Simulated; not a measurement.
Consider CaAlSiH.

The calculation's input:

```
crystal:
  lattice:
    - [3.9226923833, 0.0, 0.0]
    - [-1.9613461917, 3.5748197991, 0.0]
    - [0.0, 0.0, 4.7241714192]
  atoms:
    - { symbol: Ca, position: [-0.0039110287, -0.0078220575, 0.9988238859] }
    - { symbol: Al, position: [0.6667421249, 0.3334842498, 0.452993998] }
    - { symbol: Si, position: [0.3384207642, 0.6768415285, 0.5675486483] }
    - { symbol: H, position: [0.6654148063, 0.3308296126, 0.0873334678] }
kpoints:
  mp_grid: { grid: [6, 6, 4] }
  band_path:
    path:
      - [0.0, 0.0, 0.0]
      - [0.5, 0.0, 0.0]
      - [0.3333333333, 0.3333333333, 0.0]
      - [0.0, 0.0, 0.5]
      - [0.5, 0.0, 0.5]
      - [0.3333333333, 0.3333333333, 0.5]
    npoints: 1
hamiltonian:
  xc: hse06
scf:
  occupations: { method: fixed }
  n_extra_bands: 5
output:
  forces: true
  stress: true
  eigenvalues: true
  write_density: true
  write_potential: true
  elf: true
  volumetric_format: npy
```

Launched as:

```sh
dft run input.yaml --threads 4 --pin off --max-ram 4608MiB --backend cpu --events-out ev --progress --plain --runs-dir out
```

Below, planes, directions and counts refer to the conventional cell (a = 7.15 Å, b = 3.92 Å, c = 4.72 Å, α = 90.00°, β = 90.00°, γ = 90.00°).

Space group Cm; a structure from a database of computed crystals, not necessarily the ambient phase; started from the database structure prototype, which need not be the ambient phase; changed on purpose from its base cell (uniaxial x strain -5.0%); computed pressure about 4 GPa in this cell.

The calculation used DFT, HSE06, plane waves, PAW.

Predict the valence pseudo-density and electron localisation function between the atoms.

Answer. Al–H (1.73 Å): ρ is about 0.34 e/Å³ halfway; the ELF climbs to about 1 towards the hydrogen.
Ca–H (2.40 Å): ρ at the midpoint is about 0.15 e/Å³; the ELF climbs to about 1 towards the hydrogen.
Ca–Si (3.18 Å): the density is about 0.12 e/Å³ at the midpoint, with its minimum of 0.11 e/Å³ about 1.4 Å from Ca; the ELF peaks at about 0.75 in the valence shell of Si, 1.1 Å from its nucleus, and drops to about 0.05 between the two atoms.

Does the calculation give a band gap?

Answer. It is gapped, with a Kohn–Sham gap of 0.85 eV on the k-point mesh (the band edges may lie off the mesh, which would make the gap smaller).

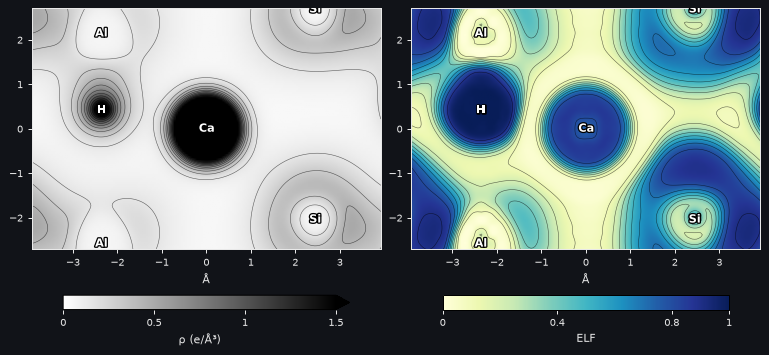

Computed valence pseudo-density and electron localisation function on the (010) plane of the conventional cell, in this order. 

The HSE06 single point behind this (4 atoms in its input) needed 39 s of wall time on 4 threads of Arm Neoverse V2, with a peak memory of 1.9 GiB. The host was shared, so the time is rough. The program was a development build.
